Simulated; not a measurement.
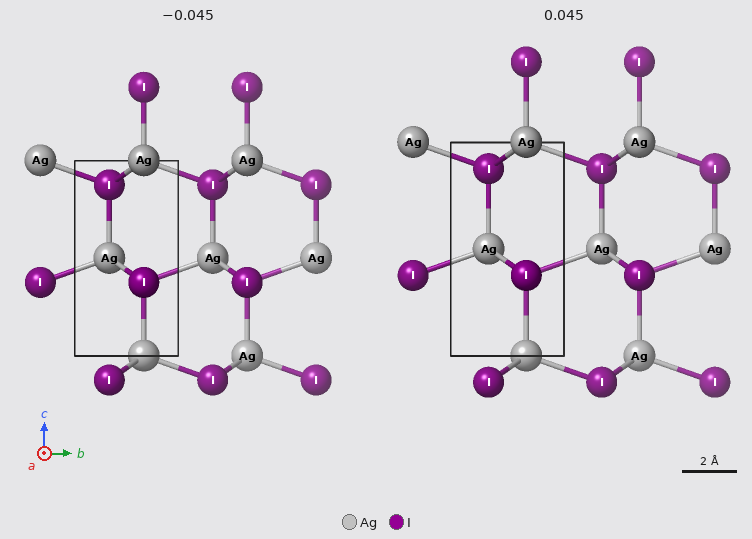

Solid AgI (set up in P6_3mc), under equal strain along all axes (cell held, atoms relaxed), with energies (extrapolated to zero smearing) counted from the relaxed crystal, which is the row at zero. The picture shows the first and the last member. Style: ball-and-stick. Shown: the cell of the calculation, repeated 1 × 2 × 1 with one cell outlined, along the a axis.

Computed with an electronic-structure code: DFT PBE, scalar-relativistic, plane waves, PAW. Set-up: plane-wave cutoff 420 eV; k-point mesh 6 × 6 × 4; occupations gaussian; smearing width 0.02 eV; no spin polarisation; atoms relaxed in a fixed cell; force threshold 0.008 eV/Å.

```json
{"strain": "−0.045", "energy (meV/atom)": "65.40", "a (Å)": "4.475", "c (Å)": "7.316"}
{"strain": "−0.03", "energy (meV/atom)": "27.11", "a (Å)": "4.546", "c (Å)": "7.431"}
{"strain": "−0.015", "energy (meV/atom)": "6.31", "a (Å)": "4.616", "c (Å)": "7.546"}
{"strain": "0.0", "energy (meV/atom)": "0.00", "a (Å)": "4.686", "c (Å)": "7.661"}
{"strain": "0.015", "energy (meV/atom)": "?", "a (Å)": "?", "c (Å)": "?"}
{"strain": "0.03", "energy (meV/atom)": "21.10", "a (Å)": "4.827", "c (Å)": "7.891"}
{"strain": "0.045", "energy (meV/atom)": "44.59", "a (Å)": "4.897", "c (Å)": "8.006"}
```

### One row is withheld. What does the calculation give there?

A parabola through three neighbouring rows (−0.015, 0.0, 0.03) gives, with Lagrange weights, (−0.3333)(6.31) + (1.0000)(0.00) + (0.3333)(21.10) = 4.93 meV/atom. The calculation gives 5.63 meV/atom (a = 4.757 Å, c = 7.776 Å). The estimate is 0.70 meV/atom too low. From the first member to the last: Ag–I 2.740 → 3.002 Å.

The whole series:

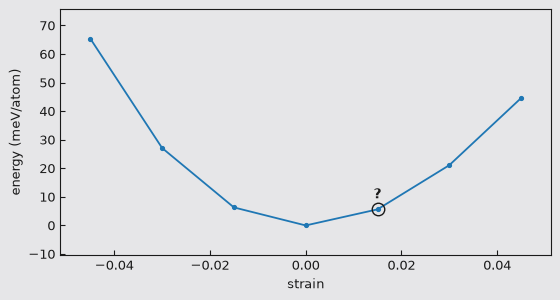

Wall time of the runs with 4 atoms in the input, where recorded: PBE single point, 13 s; PBE relaxation (6 runs), 22 to 24 s each. They ran on one thread of Arm Neoverse V2. Launch command: `dft run input.yaml --threads 1 --pin off --max-ram 2560MiB --backend cpu --events-out ev --progress --plain --runs-dir out`. Each time covers all that its run computed. The hosts were shared with other jobs. The program was a development build.
